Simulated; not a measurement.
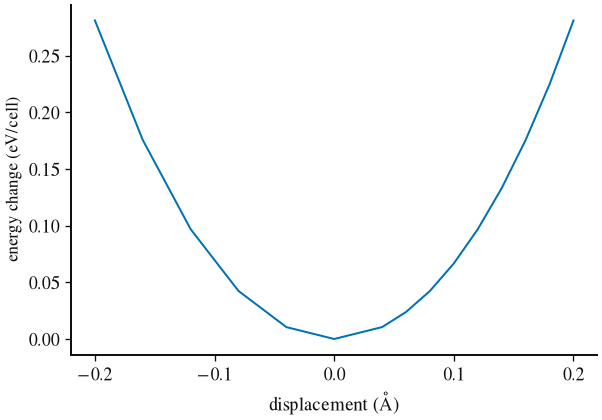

The picture above shows the energy change against displacement for ZrO₂, space group Fm-3m (No. 225).

Structure:
```xyz
12
Lattice="5.1158 0.0000 0.0000 0.0000 -5.1158 0.0000 0.0000 0.0000 -5.1158" Properties=species:S:1:pos:R:3 pbc="T T T"
Zr    0.0000    0.0000    0.0000
Zr    2.5579   -2.5579    0.0000
Zr    2.5579    0.0000   -2.5579
Zr    0.0000   -2.5579   -2.5579
O     1.2789   -1.2789   -1.2789
O     3.8368   -3.8368   -1.2789
O     3.8368   -1.2789   -3.8368
O     1.2789   -3.8368   -3.8368
O     3.8368   -3.8368   -3.8368
O     1.2789   -1.2789   -3.8368
O     1.2789   -3.8368   -1.2789
O     3.8368   -1.2789   -1.2789
```

How it was computed, with an electronic-structure code: one atom of a crystal moved along a line, all else fixed, by plane-wave density functional theory with PAW datasets, free energies less that of the undisturbed cell, pressure positive in compression; scalar-relativistic. Level: PBE, no spin polarisation.

```csv
setting,value
wave cutoff,420 eV
k mesh,6×6×6
occupations,Gaussian
smearing width,0.05 eV
k shift,"(0, 0, 0) (mesh steps)"
start,relaxed
moved atom,1
direction,"(-0.7071, 0.7071, 0) (Cartesian unit vector)"
```

The points at displacement −0.16, −0.08, 0.04, 0.12 and 0.2 follow from computed ones by symmetry.

From this curve and the settings, what does the calculation give for the force along the direction (sum over moved atoms), pressure and gap on the k mesh at the same points?

The force along the direction (sum over moved atoms) falls from 3.00 eV/Å at displacement −0.20 Å to −3.00 eV/Å at 0.20 Å, and changes sign near 0.00 Å. The pressure goes from 1.240 GPa at displacement −0.20 Å to 1.240 GPa at 0.20 Å, not monotonically, with a low of 0.009 GPa at 0.00 Å. The gap on the k mesh stays open and runs from 3.062 eV at displacement −0.20 Å to 3.062 eV at 0.20 Å, with its largest value, 3.317 eV, at 0.00 Å.

| displacement (Å) | force along the direction (sum over moved atoms) (eV/Å) | pressure (GPa) | gap on the k mesh (eV) |
| --- | --- | --- | --- |
| −0.20 | 3.00 | 1.240 | 3.062 |
| −0.16 | 2.29 | 0.790 | 3.143 |
| −0.12 | 1.66 | 0.445 | 3.214 |
| −0.08 | 1.07 | 0.201 | 3.270 |
| −0.04 | 0.53 | 0.057 | 3.305 |
| 0.00 | 0.00 | 0.009 | 3.317 |
| 0.04 | −0.53 | 0.057 | 3.305 |
| 0.06 | −0.80 | 0.117 | 3.290 |
| 0.08 | −1.07 | 0.201 | 3.270 |
| 0.10 | −1.36 | 0.311 | 3.244 |
| 0.12 | −1.66 | 0.445 | 3.214 |
| 0.14 | −1.97 | 0.604 | 3.180 |
| 0.16 | −2.29 | 0.790 | 3.143 |
| 0.18 | −2.63 | 1.002 | 3.104 |
| 0.20 | −3.00 | 1.240 | 3.062 |

Run times: 10 of the runs behind this (PBE single point; inputs of 12 atoms) needed 6.5 to 37 s of wall time each (median 24 s), on 1 to 2 threads of AMD EPYC 7R43 (Zen 3) or Arm Neoverse V2. Launch command of the longest: `dft run input.yaml --threads 1 --pin off --max-ram 2560MiB --backend cpu --events-out ev --progress --plain --runs-dir out`. The hosts were shared with other jobs. The program was a development build.
